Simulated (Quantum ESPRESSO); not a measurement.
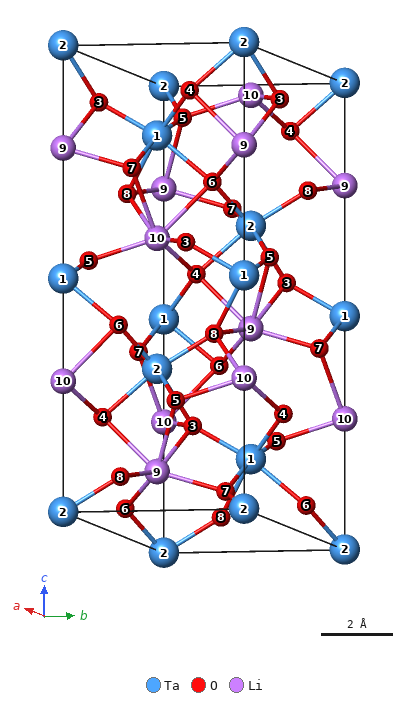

**Figure 1.** The structure (ball-and-stick view of the cell 3 times as large as that of the calculation, set on its symmetry axes, seen at an oblique angle; atoms are numbered from 1 in the order of the input). An atom can appear more than once, as a periodic image.

Run report: LiTaO3, band-structure run (part 1 of 2)

LiTaO3 (10 atoms in the cell), computed with Kohn-Sham DFT of a periodic cell, PBEsol, GBRV 1.5 PBEsol, no spin polarisation (Quantum ESPRESSO 7.5).

The structure derives from an entry of the Crystallography Open Database.

### The program's output
```
This program is part of the open-source Quantum ESPRESSO suite
     for quantum simulation of materials; please cite
         "P. Giannozzi et al., J. Phys.:Condens. Matter 21 395502 (2009);
         "P. Giannozzi et al., J. Phys.:Condens. Matter 29 465901 (2017);
         "P. Giannozzi et al., J. Chem. Phys. 152 154105 (2020);
          URL
     in publications or presentations arising from this work. More details at

     Message from routine setup:
     using ibrav=0 with symmetry is DISCOURAGED, use correct ibrav instead

     K-points division:     npool     =       2
     Subspace diagonalization in iterative solution of the eigenvalue problem:
     a serial algorithm will be used

     G-vector sticks info
     --------------------
     sticks:   dense  smooth     PW     G-vecs:    dense   smooth      PW
     Sum        3157    1585    471               114143    40439    6497

     Using Slab Decomposition

     bravais-lattice index     =            0
     lattice parameter (alat)  =       8.0000  a.u.
     unit-cell volume          =     713.2447 (a.u.)^3
     number of atoms/cell      =           10
     number of atomic types    =            3
     number of electrons       =        68.00
     number of Kohn-Sham states=           45
     kinetic-energy cutoff     =      56.0000  Ry
     charge density cutoff     =     448.0000  Ry
     scf convergence threshold =      2.0E-09
     mixing beta               =       0.5000
     number of iterations used =            8  plain     mixing
     Exchange-correlation= SLA  PW   PSX  PSC
                           (   1   4  10   8   0   0   0)

     celldm(1)=   8.000000  celldm(2)=   0.000000  celldm(3)=   0.000000
     celldm(4)=   0.000000  celldm(5)=   0.000000  celldm(6)=   0.000000

     crystal axes: (cart. coord. in units of alat)
               a(1) = (   0.608728   0.351449   1.085254 )
               a(2) = (  -0.608728   0.351449   1.085254 )
               a(3) = (   0.000000  -0.702899   1.085254 )

     reciprocal axes: (cart. coord. in units 2 pi/alat)
               b(1) = (  0.821385  0.474227  0.307148 )
               b(2) = ( -0.821385  0.474227  0.307148 )
               b(3) = ( -0.000000 -0.948454  0.307148 )

     PseudoPot. # 1 for Ta read from file:
     ta_pbesol_v1.uspp.F.UPF
     Pseudo is Ultrasoft + core correction, Zval = 13.0
     Generated by new atomic code, or converted to UPF format
     Using radial grid of  921 points,  7 beta functions with:
                l(1) =   0
                l(2) =   0
                l(3) =   1
                l(4) =   1
                l(5) =   2
                l(6) =   2
                l(7) =   3
     Q(r) pseudized with  6 coefficients,  rinner =    1.300   1.300   1.300
                                                       1.300   1.300   1.300
                                                       1.300

     PseudoPot. # 2 for O  read from file:
     o_pbesol_v1.2.uspp.F.UPF
     Pseudo is Ultrasoft + core correction, Zval =  6.0
     Generated by new atomic code, or converted to UPF format
     Using radial grid of  737 points,  5 beta functions with:
                l(1) =   0
                l(2) =   0
                l(3) =   1
                l(4) =   1
                l(5) =   2
     Q(r) pseudized with  8 coefficients,  rinner =    0.900   0.900   0.900
                                                       0.900   0.900

     PseudoPot. # 3 for Li read from file:
     li_pbesol_v1.4.uspp.F.UPF
     Pseudo is Ultrasoft, Zval =  3.0
     Generated by new atomic code, or converted to UPF format
     Using radial grid of  751 points,  5 beta functions with:
                l(1) =   0
                l(2) =   0
                l(3) =   0
                l(4) =   1
                l(5) =   1
     Q(r) pseudized with 10 coefficients,  rinner =    1.150   1.150   1.150

     atomic species   valence    mass     pseudopotential
     Ta               13.00   180.94790     Ta( 1.00)
     O                 6.00    15.99900     O ( 1.00)
     Li                3.00     6.94000     Li( 1.00)

      6 Sym. Ops. (no inversion) found ( 3 have fractional translation)

   Cartesian axes

     site n.     atom                  positions (alat units)
         1        Ta     tau(   1) = (   0.0000000  -0.0000000   1.6249508  )
         2        Ta     tau(   2) = (   0.0000000   0.0000000   3.2528317  )
         3        O      tau(   3) = (  -0.3879241   0.0521586   1.4006288  )
         4        O      tau(   4) = (   0.2391327   0.3098728   1.4006288  )
         5        O      tau(   5) = (   0.1487914  -0.3620314   1.4006288  )
         6        O      tau(   6) = (   0.3695953  -0.0415765   1.9432558  )
         7        O      tau(   7) = (  -0.1487914   0.3408672   1.9432558  )
         8        O      tau(   8) = (  -0.2208039  -0.2992907   1.9432558  )
         9        Li     tau(   9) = (   0.0000000  -0.0000000   0.7136630  )
        10        Li     tau(  10) = (  -0.0000000   0.0000000   2.3415440  )

     number of k points=    32  Fermi-Dirac smearing, width (Ry)=  0.0037
                       cart. coord. in units 2pi/alat
        k(    1) = (   0.0000000   0.0000000   0.0000000), wk =   0.0092593
        k(    2) = (  -0.0000000  -0.1580756   0.0511913), wk =   0.0555556
        k(    3) = (  -0.0000000  -0.3161512   0.1023826), wk =   0.0555556
        k(    4) = (   0.0000000   0.4742268  -0.1535739), wk =   0.0277778
        k(    5) = (  -0.1368975  -0.0790378   0.1023826), wk =   0.0555556
        k(    6) = (  -0.1368975  -0.2371134   0.1535739), wk =   0.1111111
        k(    7) = (  -0.1368975   0.5532646  -0.1023826), wk =   0.1111111
        k(    8) = (  -0.1368975   0.3951890  -0.0511913), wk =   0.1111111
        k(    9) = (  -0.1368975   0.2371134   0.0000000), wk =   0.0555556
        k(   10) = (  -0.2737950  -0.1580756   0.2047652), wk =   0.0555556
        k(   11) = (  -0.2737950   0.6323024  -0.0511913), wk =   0.1111111
        k(   12) = (  -0.2737950   0.4742268  -0.0000000), wk =   0.0555556
        k(   13) = (   0.4106924   0.2371134  -0.3071478), wk =   0.0277778
        k(   14) = (  -0.0000000  -0.0000000   0.1535739), wk =   0.0185185
        k(   15) = (  -0.0000000  -0.1580756   0.2047652), wk =   0.0555556
        k(   16) = (  -0.0000000   0.6323024  -0.0511913), wk =   0.0555556
        k(   17) = (  -0.0000000   0.4742268  -0.0000000), wk =   0.0555556
        k(   18) = (  -0.0000000   0.3161512   0.0511913), wk =   0.0555556
        k(   19) = (  -0.1368975  -0.0790378   0.2559565), wk =   0.0555556
        k(   20) = (  -0.1368975   0.7113402   0.0000000), wk =   0.1111111
        k(   21) = (  -0.1368975   0.5532646   0.0511913), wk =   0.1111111
        k(   22) = (  -0.1368975   0.3951890   0.1023826), wk =   0.1111111
        k(   23) = (   0.5475899   0.3161512  -0.2559565), wk =   0.0555556
        k(   24) = (   0.5475899   0.1580756  -0.2047652), wk =   0.1111111
        k(   25) = (   0.5475899  -0.0000000  -0.1535739), wk =   0.0555556
        k(   26) = (   0.4106924   0.2371134  -0.1535739), wk =   0.0555556
        k(   27) = (  -0.0000000  -0.0000000   0.3071478), wk =   0.0185185
        k(   28) = (  -0.0000000   0.7903780   0.0511913), wk =   0.0555556
        k(   29) = (  -0.0000000   0.6323024   0.1023826), wk =   0.0555556
        k(   30) = (   0.6844874   0.3951890  -0.2047652), wk =   0.0555556
        k(   31) = (   0.6844874   0.2371134  -0.1535739), wk =   0.0555556
        k(   32) = (   0.0000000   0.0000000  -0.4607217), wk =   0.0092593

     Dense  grid:   114143 G-vectors     FFT dimensions: (  72,  72,  72)

     Smooth grid:    40439 G-vectors     FFT dimensions: (  50,  50,  50)

     Initial potential from superposition of free atoms

     starting charge      67.0963, renormalised to      68.0000

     negative rho (up, down):  1.903E-01 0.000E+00
     Starting wfcs are   60 randomized atomic wfcs

     Self-consistent Calculation

     iteration #  1     ecut=    56.00 Ry     beta= 0.50
     Davidson diagonalization with overlap
     ethr =  1.00E-02,  avg # of iterations =  2.1

     negative rho (up, down):  1.931E-01 0.000E+00

     total energy              =    -505.71797088 Ry
     estimated scf accuracy    <       2.84408488 Ry

     iteration #  2     ecut=    56.00 Ry     beta= 0.50
     Davidson diagonalization with overlap
     ethr =  4.18E-03,  avg # of iterations =  3.0

     negative rho (up, down):  1.952E-01 0.000E+00

     total energy              =    -506.47624078 Ry
     estimated scf accuracy    <       1.45453136 Ry

     iteration #  3     ecut=    56.00 Ry     beta= 0.50
     Davidson diagonalization with overlap
     ethr =  2.14E-03,  avg # of iterations =  2.0

     negative rho (up, down):  1.975E-01 0.000E+00

     total energy              =    -506.75674893 Ry
     estimated scf accuracy    <       0.02620412 Ry

     iteration #  4     ecut=    56.00 Ry     beta= 0.50
     Davidson diagonalization with overlap
     c_bands:  1 eigenvalues not converged
     ethr =  3.85E-05,  avg # of iterations = 11.5

     negative rho (up, down):  1.981E-01 0.000E+00

     total energy              =    -506.76591547 Ry
     estimated scf accuracy    <       0.00259662 Ry

     iteration #  5     ecut=    56.00 Ry     beta= 0.50
     Davidson diagonalization with overlap
     ethr =  3.82E-06,  avg # of iterations =  3.8

     negative rho (up, down):  1.986E-01 0.000E+00

     total energy              =    -506.76568836 Ry
     estimated scf accuracy    <       0.00064020 Ry

     iteration #  6     ecut=    56.00 Ry     beta= 0.50
     Davidson diagonalization with overlap
     ethr =  9.41E-07,  avg # of iterations =  6.2

     negative rho (up, down):  1.987E-01 0.000E+00

     total energy              =    -506.76583532 Ry
     estimated scf accuracy    <       0.00001055 Ry

     iteration #  7     ecut=    56.00 Ry     beta= 0.50
     Davidson diagonalization with overlap
     ethr =  1.55E-08,  avg # of iterations =  2.7

     negative rho (up, down):  1.987E-01 0.000E+00

     total energy              =    -506.76583648 Ry
     estimated scf accuracy    <       0.00001086 Ry

     iteration #  8     ecut=    56.00 Ry     beta= 0.50
     Davidson diagonalization with overlap
     ethr =  1.55E-08,  avg # of iterations =  2.0

     negative rho (up, down):  1.987E-01 0.000E+00

     total energy              =    -506.76583817 Ry
     estimated scf accuracy    <       0.00000016 Ry

     iteration #  9     ecut=    56.00 Ry     beta= 0.50
     Davidson diagonalization with overlap
     ethr =  2.33E-10,  avg # of iterations =  4.5

     negative rho (up, down):  1.987E-01 0.000E+00

     total energy              =    -506.76583825 Ry
     estimated scf accuracy    <       0.00000001 Ry

     iteration # 10     ecut=    56.00 Ry     beta= 0.50
     Davidson diagonalization with overlap
     ethr =  1.51E-11,  avg # of iterations =  2.0

     negative rho (up, down):  1.987E-01 0.000E+00

     End of self-consistent calculation

          k = 0.0000 0.0000 0.0000 (  5037 PWs)   bands (ev):

   -59.3254 -59.3212 -34.4222 -34.4192 -26.0074 -26.0074 -25.9738 -25.8931
   -25.8931 -25.8393  -9.7807  -8.8591  -8.8591  -7.8678  -7.7130  -7.7130
     2.7365   2.8279   2.8279   3.1630   3.1630   3.4536   5.1791   5.1791
     5.3603   6.1968   6.7425   6.8411   6.8411   7.0277   7.0277   7.1494
     7.5028   7.5028  11.3675  11.3675  11.7175  13.4427  13.4427  13.9884
    14.3796  16.5232  16.5232  17.7870  18.9840

          k =-0.0000-0.1581 0.0512 (  5060 PWs)   bands (ev):

   -59.3251 -59.3215 -34.4220 -34.4194 -26.0008 -26.0001 -25.9647 -25.9016
   -25.9011 -25.8483  -9.6606  -8.7983  -8.7949  -7.9588  -7.8452  -7.8044
     2.7988   2.9395   3.0033   3.2546   3.3716   3.6660   4.9102   5.0705
     5.1261   6.1370   6.5181   6.6002   6.7920   6.9680   7.1340   7.1993
     7.3744   7.4421  11.5007  11.5217  11.8656  13.4556  13.5385  13.7726
    14.7770  16.3761  16.5480  18.0467  18.8218

          k =-0.0000-0.3162 0.1024 (  5048 PWs)   bands (ev):

   -59.3244 -59.3222 -34.4215 -34.4200 -25.9817 -25.9797 -25.9400 -25.9242
   -25.9226 -25.8729  -9.3239  -8.6387  -8.6174  -8.2893  -8.0925  -8.0371
     3.0653   3.2174   3.3398   3.6805   3.8984   4.1209   4.3503   4.6314
     4.7697   5.6130   5.8514   6.0635   6.9112   7.0432   7.0887   7.1872
     7.3132   7.4195  11.7927  11.9246  12.3747  13.0985  13.4179  13.4450
    15.6882  16.3293  16.9135  18.2570  18.5588

          k = 0.0000 0.4742-0.1536 (  5066 PWs)   bands (ev):

   -59.3233 -59.3233 -34.4208 -34.4208 -25.9538 -25.9538 -25.9514 -25.9514
   -25.9064 -25.9064  -8.8491  -8.8491  -8.3891  -8.3891  -8.2950  -8.2950
     3.4409   3.4409   3.6641   3.6641   4.0796   4.0796   4.5024   4.5024
     5.0357   5.0357   5.3198   5.3198   7.1302   7.1302   7.1695   7.1695
     7.2748   7.2748  12.1591  12.1591  12.8356  12.8356  13.0692  13.0692
    16.3541  16.3542  17.7895  17.7896  18.2525

          k =-0.1369-0.0790 0.1024 (  5073 PWs)   bands (ev):

   -59.3251 -59.3216 -34.4220 -34.4195 -26.0093 -25.9961 -25.9543 -25.9190
   -25.8917 -25.8463  -9.6458  -8.8389  -8.7026  -8.1103  -7.8180  -7.7525
     2.7718   2.8344   3.0397   3.2875   3.4429   3.9253   4.5141   5.2325
     5.2941   6.1401   6.3914   6.6344   6.7121   6.9121   6.9925   7.1480
     7.4322   7.4372  11.4242  11.8005  11.9386  13.1607  13.6448  13.8294
    14.8158  16.4576  16.6371  17.9103  18.5998

          k =-0.1369-0.2371 0.1536 (  5048 PWs)   bands (ev):

   -59.3245 -59.3221 -34.4217 -34.4199 -26.0038 -25.9862 -25.9489 -25.9248
   -25.8989 -25.8571  -9.4398  -8.7600  -8.5219  -8.4013  -7.9290  -7.8935
     2.8414   2.8932   3.3091   3.6127   3.7410   4.0368   4.4981   4.8849
     5.2159   5.7640   6.0698   6.4416   6.6203   6.7830   6.9939   7.1594
     7.2738   7.4360  11.5262  12.0618  12.3674  13.0064  13.4620  13.7172
    15.4010  16.3689  17.0041  17.9877  18.2169

          k =-0.1369 0.5533-0.1024 (  5047 PWs)   bands (ev):

   -59.3237 -59.3230 -34.4211 -34.4205 -25.9846 -25.9787 -25.9638 -25.9208
   -25.8932 -25.8814  -9.0778  -8.8230  -8.5764  -8.2219  -8.1933  -8.1243
     3.0798   3.1447   3.2748   3.9182   4.0699   4.2115   4.4085   4.7586
     4.9028   5.3350   5.6821   6.0613   6.7284   6.9324   6.9586   7.1065
     7.2518   7.3638  11.7685  12.1619  12.7800  12.9319  13.1920  13.4154
    16.1642  16.4021  17.1687  17.8342  18.2548

          k =-0.1369 0.3952-0.0512 (  5052 PWs)   bands (ev):

   -59.3239 -59.3227 -34.4212 -34.4203 -25.9992 -25.9559 -25.9505 -25.9340
   -25.9139 -25.8688  -9.1897  -8.6504  -8.5280  -8.3863  -8.3041  -7.9510
     2.8253   3.4369   3.5411   3.6638   3.8093   4.1832   4.4232   4.7094
     4.9379   5.4403   5.7161   6.2960   6.6313   6.7692   7.0695   7.1927
     7.2586   7.4053  11.9014  12.1485  12.4367  12.9654  13.1145  13.5340
    15.8883  16.4818  17.4407  17.9042  18.1131

          k =-0.1369 0.2371 0.0000 (  5053 PWs)   bands (ev):

   -59.3247 -59.3219 -34.4218 -34.4197 -26.0055 -25.9795 -25.9458 -25.9252
   -25.9079 -25.8554  -9.4922  -8.7459  -8.6414  -8.1826  -8.0590  -7.8112
     2.7630   3.0796   3.2219   3.4507   3.6714   4.1397   4.3639   4.6203
     5.3777   5.8349   6.3087   6.4100   6.7669   6.8837   7.0424   7.1823
     7.2412   7.4879  11.6435  11.8772  12.0497  13.1141  13.3774  13.7915
    15.2567  16.3428  16.8080  18.3039  18.5450

          k =-0.2738-0.1581 0.2048 (  5041 PWs)   bands (ev):

   -59.3244 -59.3223 -34.4216 -34.4200 -26.0131 -25.9945 -25.9810 -25.8935
   -25.8886 -25.8490  -9.4369  -8.7991  -8.6805  -8.2769  -7.8748  -7.8349
     2.6797   2.7953   3.0410   3.1954   3.9663   4.3014   4.9565   5.2533
     5.5422   5.8704   6.1143   6.2119   6.2640   6.7180   6.8998   7.0422
     7.1609   7.3277  11.4534  12.1480  12.6015  12.7641  13.4431  13.8518
    15.5243  16.3897  17.3870  17.5549  18.0650

          k =-0.2738 0.6323-0.0512 (  5036 PWs)   bands (ev):

   -59.3239 -59.3227 -34.4213 -34.4203 -26.0071 -26.0035 -25.9866 -25.8965
   -25.8696 -25.8577  -9.2803  -8.9121  -8.7194  -8.0669  -7.9822  -7.9543
     2.7231   2.7867   2.8415   3.3325   4.2810   4.6226   4.7671   5.2325
     5.4098   5.7903   6.0143   6.2710   6.3976   6.5210   6.7400   6.9204
     7.1248   7.3432  11.4691  12.1017  12.7404  12.8463  13.4289  13.7720
    16.0390  16.3435  16.8623  17.7642  18.1708

          k =-0.2738 0.4742-0.0000 (  5040 PWs)   bands (ev):

   -59.3233 -59.3233 -34.4208 -34.4208 -26.0102 -25.9862 -25.9635 -25.9194
   -25.8816 -25.8614  -9.0741  -8.9901  -8.5539  -8.2609  -8.1521  -7.9371
     2.6120   3.0829   3.2144   3.8451   3.9857   4.2046   4.6368   5.0951
     5.1683   5.6076   6.0091   6.1982   6.5289   6.5464   6.7577   7.0908
     7.1457   7.3678  11.6951  12.0913  12.6942  12.8919  13.3737  13.5247
    16.1382  16.5372  16.9220  17.7262  18.2715

          k = 0.4107 0.2371-0.3071 (  5048 PWs)   bands (ev):

   -59.3240 -59.3226 -34.4214 -34.4203 -26.0153 -26.0127 -25.9955 -25.8874
   -25.8603 -25.8487  -9.3556  -8.9533  -8.7690  -8.0109  -7.8997  -7.8749
     2.5667   2.6140   2.7862   3.0037   4.6306   4.8638   5.1143   5.3581
     5.5369   5.5815   6.0841   6.1500   6.3807   6.4915   6.6478   6.9376
     7.0789   7.2628  11.4315  12.0764  12.6853  12.7612  13.5101  13.8719
    15.9996  16.4417  16.7613  18.0344  18.0697

          k =-0.0000-0.0000 0.1536 (  5073 PWs)   bands (ev):

   -59.3251 -59.3215 -34.4220 -34.4194 -26.0000 -26.0000 -25.9652 -25.9010
   -25.9010 -25.8488  -9.6705  -8.7904  -8.7904  -8.0201  -7.7999  -7.7999
     2.9356   2.9421   2.9421   3.3728   3.3728   3.5828   5.0005   5.0005
     5.0737   6.2985   6.4641   6.4641   6.6821   6.9537   6.9891   6.9891
     7.5237   7.5237  11.6679  11.6679  11.8630  13.5213  13.5213  13.7910
    14.7440  16.5299  16.5299  17.5368  18.8287

          k =-0.0000-0.1581 0.2048 (  5065 PWs)   bands (ev):
```

Time and hardware: the PBEsol band structure behind this (10 atoms in its input) took 2.8 min (wall time) on 2 MPI ranks of Intel Xeon 6975P-C (Granite Rapids). The host was shared with other jobs, which can slow a run.
